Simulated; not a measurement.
## What a change does: single-point calculation on InSb

System: InSb (Imm2, 2 atoms in the cell).
Method of run A: DFT PBE, scalar-relativistic, plane waves, PAW, PAW set soft_1, no spin polarisation.

The structure derives from a Materials Project entry. Text and figures count atoms from 1; the logs count them from 0 in places.

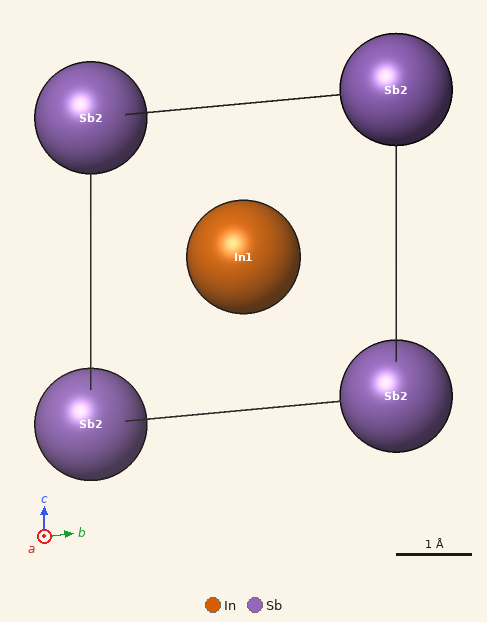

**Figure 1.** The input geometry (spheres-only view of the reduced cell, along the a axis; atoms are numbered from 1 in the order of the input). An atom can appear more than once, as a periodic image.

**The input, run A**
```yaml
crystal:
  lattice:
    - [-2.791072104, 3.0617378548, 1.6521565423]
    - [2.791072104, -3.0617378548, 1.6521565423]
    - [2.791072104, 3.0617378548, -1.6521565423]
  atoms:
    - { symbol: In, position: [0.6230638026, 0.1230638026, 0.5] }
    - { symbol: Sb, position: [0.1261101974, 0.1261101974, 0.0] }
basis:
  ecutwfc: 420
kpoints:
  mp_grid: { grid: [16, 16, 16] }
hamiltonian:
  xc: pbe
  pseudopotentials: { kind: paw, paw: { folder: soft_1 } }
scf:
  occupations: { method: gaussian, width: 0.15 }
output:
  forces: true
  stress: true
  eigenvalues: true
```

Launched with:
```bash
dft run input.yaml --threads 2 --pin off --max-ram 4096MiB --backend cpu --events-out ev --progress --plain --runs-dir out
```

Hardware: 2 threads of Arm Neoverse N1, 98 GiB of memory available, shared host.

**Output, shortened to warnings, some set-up lines, iterations and results (run A)**
```
Basis set: ecut = 420 eV, 1099 PW (Γ), exchange–correlation on 60×60×60 points (8 copies of the dense FFT grid, shifted against one another)
Symmetry: 4 space group operations
k-points: 621 of 4096 (time reversal used)
Initial density: superposition of atomic densities (chi_scale 0.1, normalization cell, long waves kept (reshape's long-wave potential 0.00 eV rms))
[...]
SCF iter   1: F=—  HF=-12082.528283 eV  |F-HF|=—  |Δ(HF+E_count)|=         —  Δρ=1.63e-2  dr2=1.70e-1  ethr=3.10e-3  ⟨swp⟩=5.8  Hψ=56761  notcnv=0
SCF iter   2: F=—  HF=-12082.496873 eV  |F-HF|=—  |Δ(HF+E_count)|=   3.14e-2  Δρ=9.95e-3  dr2=6.20e-2  ethr=6.06e-4  ⟨swp⟩=1.4  Hψ=16534  notcnv=0  defer=10
SCF iter   3: F=—  HF=-12082.484978 eV  |F-HF|=—  |Δ(HF+E_count)|=   1.19e-2  Δρ=1.52e-3  dr2=1.22e-3  ethr=2.21e-4  ⟨swp⟩=2.8  Hψ=19001  notcnv=0  defer=10
SCF iter   4: F=—  HF=-12082.485065 eV  |F-HF|=—  |Δ(HF+E_count)|=   8.66e-5  Δρ=3.90e-4  dr2=9.11e-5  ethr=4.37e-6  ⟨swp⟩=2.3  Hψ=16321  notcnv=0  defer=10
SCF iter   5: F=—  HF=-12082.485083 eV  |F-HF|=—  |Δ(HF+E_count)|=   1.85e-5  Δρ=1.18e-4  dr2=9.03e-6  ethr=3.25e-7  ⟨swp⟩=2.1  Hψ=16873  notcnv=0  defer=34
SCF iter   6: F=—  HF=-12082.485084 eV  |F-HF|=—  |Δ(HF+E_count)|=   4.25e-7  Δρ=2.92e-5  dr2=6.77e-7  ethr=3.23e-8  ⟨swp⟩=2.0  Hψ=16709  notcnv=0  defer=36
SCF iter   7: F=-12082.485084 eV  HF=-12082.485084 eV  |F-HF|=8.13e-9  |Δ(HF+E_count)|=   2.02e-7  Δρ=7.27e-6  dr2=5.52e-8  ethr=3.57e-10  ⟨swp⟩=7.3  Hψ=56128  notcnv=0
SCF 1 converged in 7 iterations: F = -12082.485084 eV  dr2 = 5.52e-8
SCF converged after 7 iterations
Free energy (F): -12082.485084 eV
Harris-Foulkes:  -12082.485084 eV  (|F-HF|=8.13e-9)
Internal energy: -12082.476751 eV  (E = F + TS)
E sigma→0 (E₀):  -12082.480917 eV
Entropy (-TS):   -0.008333 eV (-4.167 meV/atom)
Fermi energy:    10.058817 eV
--- Per-component energies (eV) ---
  E_band       = -189.429601
  E_kinetic    = 378.761949
  E_local      = -2578.943756  (includes V_loc(G=0)·N_el)
  E_nonlocal   = 716.348756
  E_hartree    = 1052.794149
  E_xc         = -241.911550
  E_vxc        = -180.161641  (∫ρ·V_xc dr)
  E_paw        = -8750.914755  (= ΣΔE_a)
  E_vpaw       = -631.016026  (= ΣTr[D̂ρ^β])
  E_aug_tail   = 0.000284  (compensation charges beyond the density's cutoff)
  E_ewald      = -2658.611827
  E_smearing   = -0.008333  (= −TS)
  E_closure    = -0.000000  (closes the sum)
  Σ components = -12082.485084   (vs F -12082.485084, Δ=0.00e0)
--- Forces (eV/Å), atoms counted from 1 ---
  atom   1  In     0.00000000    -0.00000000     0.00030544
  atom   2  Sb     0.00000000     0.00000000    -0.00030543
  max |Σ_I F_I| component: 8.06e-9 eV/Å
--- Stress (GPa, compression-positive) ---
        0.021812       0.000000      -0.000000
        0.000000       0.008063      -0.000000
       -0.000000      -0.000000      -0.038452
  P = ⅓ Tr σ = -0.0029 GPa (-0.029 kbar)
```

For run B the input was changed thus:
```diff
-  mp_grid: { grid: [16, 16, 16] }
+  mp_grid: { grid: [18, 18, 18] }
```

How does run B compare with run A?

The free energy of run B is 0.9 meV per atom higher, which measures how much it depends on this numerical setting. The number of SCF iterations is the same. The irreducible k-points go from 621 to 865.

**Output, shortened to warnings, some set-up lines, iterations and results (run B)**
```
Basis set: ecut = 420 eV, 1099 PW (Γ), exchange–correlation on 60×60×60 points (8 copies of the dense FFT grid, shifted against one another)
Symmetry: 4 space group operations
k-points: 865 of 5832 (time reversal used)
Initial density: superposition of atomic densities (chi_scale 0.1, normalization cell, long waves kept (reshape's long-wave potential 0.00 eV rms))
[...]
SCF iter   1: F=—  HF=-12082.526203 eV  |F-HF|=—  |Δ(HF+E_count)|=         —  Δρ=1.63e-2  dr2=1.69e-1  ethr=3.10e-3  ⟨swp⟩=5.8  Hψ=79139  notcnv=0
SCF iter   2: F=—  HF=-12082.494950 eV  |F-HF|=—  |Δ(HF+E_count)|=   3.13e-2  Δρ=9.93e-3  dr2=6.14e-2  ethr=6.04e-4  ⟨swp⟩=1.4  Hψ=23010  notcnv=0  defer=13
SCF iter   3: F=—  HF=-12082.483258 eV  |F-HF|=—  |Δ(HF+E_count)|=   1.17e-2  Δρ=1.52e-3  dr2=1.19e-3  ethr=2.19e-4  ⟨swp⟩=2.8  Hψ=26562  notcnv=0  defer=13
SCF iter   4: F=—  HF=-12082.483360 eV  |F-HF|=—  |Δ(HF+E_count)|=   1.02e-4  Δρ=3.90e-4  dr2=9.27e-5  ethr=4.25e-6  ⟨swp⟩=2.4  Hψ=23106  notcnv=0  defer=13
SCF iter   5: F=—  HF=-12082.483377 eV  |F-HF|=—  |Δ(HF+E_count)|=   1.75e-5  Δρ=1.17e-4  dr2=8.71e-6  ethr=3.31e-7  ⟨swp⟩=2.1  Hψ=23393  notcnv=0  defer=39
SCF iter   6: F=—  HF=-12082.483378 eV  |F-HF|=—  |Δ(HF+E_count)|=   3.75e-7  Δρ=2.80e-5  dr2=6.15e-7  ethr=3.11e-8  ⟨swp⟩=2.0  Hψ=23269  notcnv=0  defer=47
SCF iter   7: F=-12082.483378 eV  HF=-12082.483378 eV  |F-HF|=6.31e-9  |Δ(HF+E_count)|=   2.00e-7  Δρ=7.16e-6  dr2=5.29e-8  ethr=3.57e-10  ⟨swp⟩=7.3  Hψ=77858  notcnv=0
SCF 1 converged in 7 iterations: F = -12082.483378 eV  dr2 = 5.29e-8
SCF converged after 7 iterations
Free energy (F): -12082.483378 eV
Harris-Foulkes:  -12082.483378 eV  (|F-HF|=6.31e-9)
Internal energy: -12082.473624 eV  (E = F + TS)
E sigma→0 (E₀):  -12082.478501 eV
Entropy (-TS):   -0.009754 eV (-4.877 meV/atom)
Fermi energy:    10.042757 eV
--- Per-component energies (eV) ---
  E_band       = -189.409961
  E_kinetic    = 378.775192
  E_local      = -2578.961913  (includes V_loc(G=0)·N_el)
  E_nonlocal   = 716.341338
  E_hartree    = 1052.806572
  E_xc         = -241.915445
  E_vxc        = -180.166272  (∫ρ·V_xc dr)
  E_paw        = -8750.907824  (= ΣΔE_a)
  E_vpaw       = -631.004375  (= ΣTr[D̂ρ^β])
  E_aug_tail   = 0.000284  (compensation charges beyond the density's cutoff)
  E_ewald      = -2658.611827
  E_smearing   = -0.009754  (= −TS)
  E_closure    = -0.000000  (closes the sum)
  Σ components = -12082.483378   (vs F -12082.483378, Δ=0.00e0)
--- Forces (eV/Å), atoms counted from 1 ---
  atom   1  In     0.00000000    -0.00000000     0.00025703
  atom   2  Sb     0.00000000     0.00000000    -0.00025702
  max |Σ_I F_I| component: 1.19e-8 eV/Å
--- Stress (GPa, compression-positive) ---
        0.153086       0.000000      -0.000000
        0.000000       0.005268      -0.000000
       -0.000000      -0.000000      -0.087170
  P = ⅓ Tr σ = 0.0237 GPa (0.237 kbar)
```

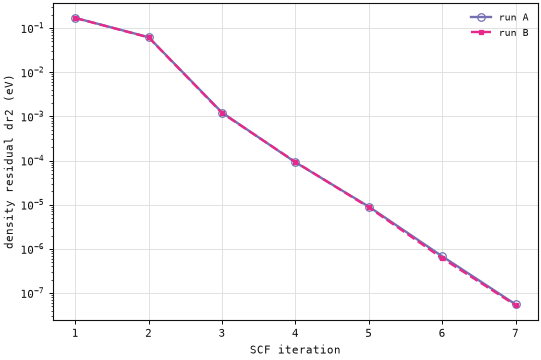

**Figure 2.** Convergence of the two runs: density residual dr2 against the SCF iteration. Run A takes 7 iterations in all, and run B takes 7.

**The two runs side by side**

| quantity | run A | run B |
| --- | --- | --- |
| outcome | converged | converged |
| free energy per atom (eV) | −6041.2425 | −6041.2417 |
| energy per atom, smearing taken to zero (eV) | −6041.2405 | −6041.2393 |
| gap on the mesh (eV) | 0.00 | 0.00 |
| pressure (GPa) | 0.00 | 0.02 |
| largest force (eV/Å) | 0.000 | 0.000 |
| SCF iterations | 7 | 7 |
| irreducible k-points | 621 | 865 |
| plane waves at Γ | 1099 | 1099 |
| wall time (shared host) | 49 s | 68 s |
